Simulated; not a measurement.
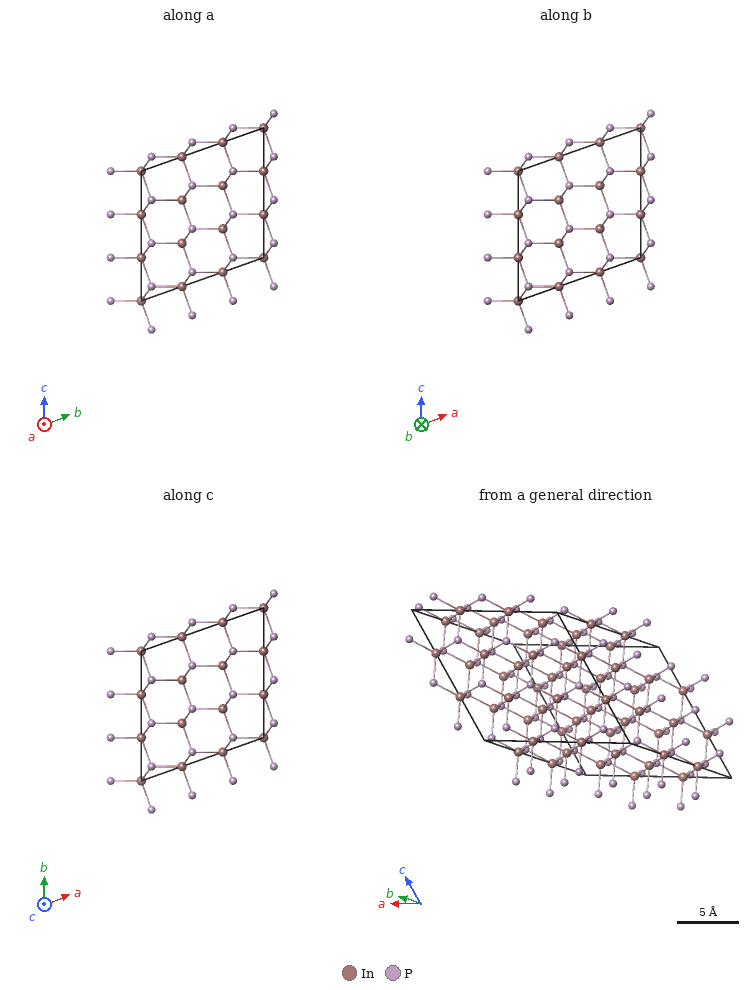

Drawn in the ball-and-stick manner and seen along the a axis, along the b axis, along the c axis and from a general direction. Lines trace the edges of the simulation cell. A few atoms beyond the faces are included.

The composition is In$_{26}$P$_{27}$.

Which atoms are bonded to In?

Answer. Each In has four P in a tetrahedral arrangement at about 2.5 Å.

Describe the connectivity.

Answer. The bonds build a three-dimensional framework.

It goes back to a structure as deposited in the Crystallography Open Database, repeated into a supercell with a point defect put in. Earlier steps of the study may have refined or changed the cell and positions. It went into a calculation with the program.

At this level of theory the cell isn't at rest (force components up to 0.7 eV/Å), so its distances can differ from those at equilibrium, the more so the softer the solid.

Cost: a run of the calculation behind this (53 atoms in its input) took 52 s of wall time on 4 threads of Arm Neoverse V2, with a peak memory of 5.7 GiB. The host was shared, and the program was a development build.
